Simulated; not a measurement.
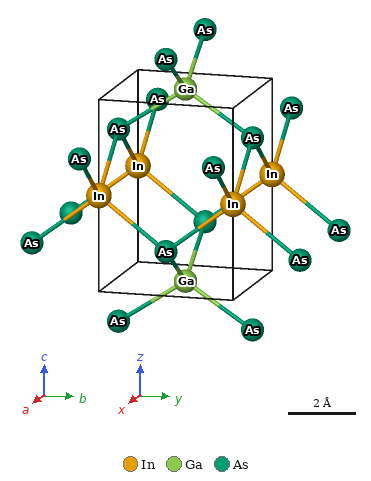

A scan of solid InGaAs2 (P-4m2): the cell is strained equally along x and y, with the atoms kept at their fractional coordinates. x, y and z are the Cartesian axes of the input. The picture shows the reference cell. The picture is a ball-and-stick view of the cell of the calculation, seen slightly off an axis.

All numbers below come from DFT PBEsol, scalar-relativistic, plane waves, PAW. (plane-wave cutoff 420 eV; k-point mesh 12 × 12 × 8; occupations gaussian; smearing width 0.15 eV; no spin polarisation). Energies (free energies at the smearing named) are counted from the cell as listed in its source, which wasn't relaxed.

```
In Ga As
1.0
     4.22500    0.00000    0.00000
     0.00000    4.22500    0.00000
     0.00000    0.00000    5.96215
In Ga As
1 1 2
Direct
  0.00000 0.00000 0.50000
  0.50000 0.50000 0.00000
  0.50000 0.00000 0.76847
  0.00000 0.50000 0.23152
```

Give the energy at each point (the strain: −0.040, −0.030, −0.020, −0.010, 0.000, 0.010, 0.020, 0.030, 0.035, 0.040).

Answer.
```csv
strain,ΔE (meV/atom)
−0.040,−3.5
−0.030,−9.5
−0.020,−10.6
−0.010,−7.3
0.000,0.0
0.010,11.1
0.020,25.7
0.030,43.5
0.035,53.5
0.040,64.2
```

The lowest computed point lies at the strain −0.02 (−10.6 meV/atom). The end points stand at −3.5 meV/atom (−0.04) and 64.2 meV/atom (0.04). The unrelaxed reference is under a pressure of −2.7 GPa, which tilts the curve. The distortion keeps the space group P-4m2. At the strain −0.04 the cell of the drawing goes a 4.225 → 4.056 Å, b 4.225 → 4.056 Å.

Timing: 10 of the runs behind this (PBEsol single point; inputs of 4 atoms) needed 14 to 54 s of wall time each (median 42 s), on 1 to 2 threads of Intel Xeon Platinum 8488C (Sapphire Rapids) or Intel Xeon at 2.7 GHz. Launch command of the longest: `dft run input.yaml --threads 1 --pin off --max-ram 2560MiB --backend cpu --events-out ev --progress --plain --runs-dir out`. The hosts were shared, so the times are rough. The program was a development build.
